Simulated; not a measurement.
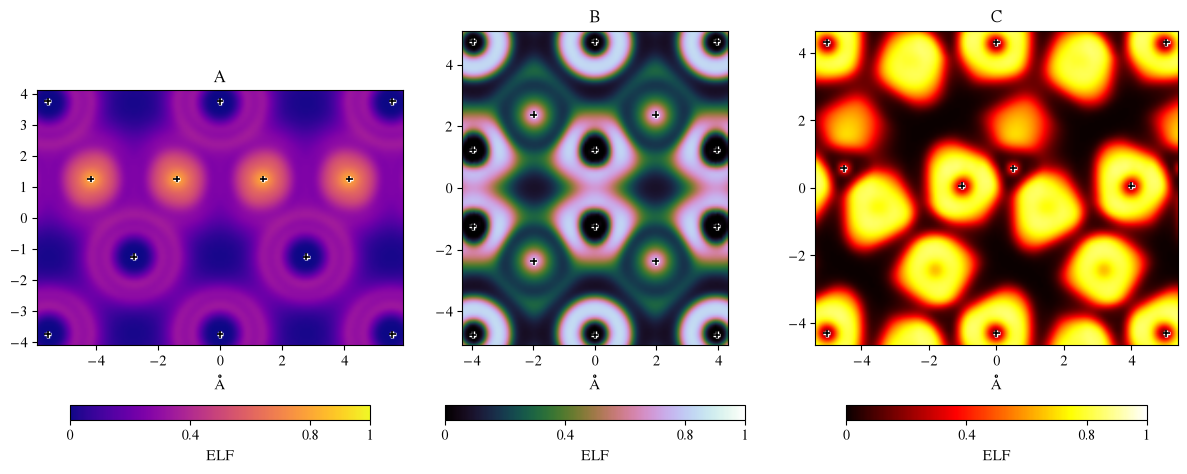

The electron localisation function of 3 systems, each on a plane through atoms (crosses mark nuclei in the plane).

Level of theory: DFT PBEsol, scalar-relativistic, plane waves, PAW.

System 1: LaNi2P2, the (100) plane of the conventional cell. Space group I4/mmm; computed without spin polarisation.

```cif
data_structure
_symmetry_space_group_name_H-M 'P 1'
_symmetry_Int_Tables_number 1
_cell_length_a 3.9608
_cell_length_b 3.9608
_cell_length_c 9.5097
_cell_angle_alpha 90.000
_cell_angle_beta 90.000
_cell_angle_gamma 90.000
_cell_volume 149.19
loop_
_atom_site_label
_atom_site_type_symbol
_atom_site_fract_x
_atom_site_fract_y
_atom_site_fract_z
_atom_site_occupancy
La1 La 0.00000 0.00000 0.00000 1
La2 La 0.50000 0.50000 0.50000 1
Ni1 Ni 0.00000 0.50000 0.25000 1
Ni2 Ni 0.50000 0.00000 0.75000 1
Ni3 Ni 0.50000 0.00000 0.25000 1
Ni4 Ni 0.00000 0.50000 0.75000 1
P1 P 0.00000 0.00000 0.36913 1
P2 P 0.50000 0.50000 0.86913 1
P3 P 0.00000 0.00000 0.63087 1
P4 P 0.50000 0.50000 0.13087 1
```

System 2: SiO2, the (011) plane of the conventional cell. Space group P4₁2₁2.

```
Si O
1.0
     5.02689    0.00000    0.00000
     0.00000    5.02689    0.00000
     0.00000    0.00000    7.00564
Si O
4 8
Cartesian
  1.4988 1.4988 0.0000
  1.0146 4.0123 1.7514
  3.5281 3.5281 3.5028
  4.0123 1.0146 5.2542
  1.2043 0.5131 1.2499
  2.0003 3.7177 3.0014
  3.8226 4.5138 4.7528
  3.0265 1.3092 6.5042
  3.7177 2.0003 4.0043
  4.5138 3.8226 2.2529
  1.3092 3.0265 0.5015
  0.5131 1.2043 5.7557
```

System 3: SnAu, the (110) plane of the conventional cell. Space group P6₃/mmc.

```cif
data_structure
_symmetry_space_group_name_H-M 'P 1'
_symmetry_Int_Tables_number 1
_cell_length_a 4.3351
_cell_length_b 4.3351
_cell_length_c 5.5529
_cell_angle_alpha 90.000
_cell_angle_beta 90.000
_cell_angle_gamma 120.000
_cell_volume 90.38
loop_
_atom_site_label
_atom_site_type_symbol
_atom_site_fract_x
_atom_site_fract_y
_atom_site_fract_z
_atom_site_occupancy
Sn1 Sn 0.33333 0.66667 0.25000 1
Sn2 Sn 0.66667 0.33333 0.75000 1
Au1 Au 0.00000 0.00000 0.00000 1
Au2 Au 0.00000 0.00000 0.50000 1
```

Which map belongs to which system?

Panel A is system 3, SnAu: the plane holds Sn and Au. Au–Au (2.78 Å): the ELF is about 0.25 at the midpoint; no shared electron pair shows on this line. Panel B is system 1, LaNi2P2: the plane holds La, Ni and P. Ni–P (2.28 Å): the ELF peaks at about 0.80 in the valence shell of P, 0.8 Å from its nucleus, and is about 0.45 at the midpoint. Panel C is system 2, SiO2: the plane holds Si and O. Si–O (1.62 Å): the ELF peaks at about 0.85 between the atoms: a short, strongly polar bond.

Wall time of the runs: PBEsol single point (4 atoms), 23 s on 2 threads; PBEsol cell relaxation (2 runs, 5 to 12 atoms), 64 to 79 s each on 2 to 4 threads. They ran on various Arm Neoverse and Intel Xeon processors. Launch command of the longest: `dft run input.yaml --threads 2 --pin off --max-ram 5120MiB --backend cpu --events-out ev --progress --plain --runs-dir out`. The times give a sense of scale, and aren't a controlled comparison. The hosts were shared, and the program was a development build.
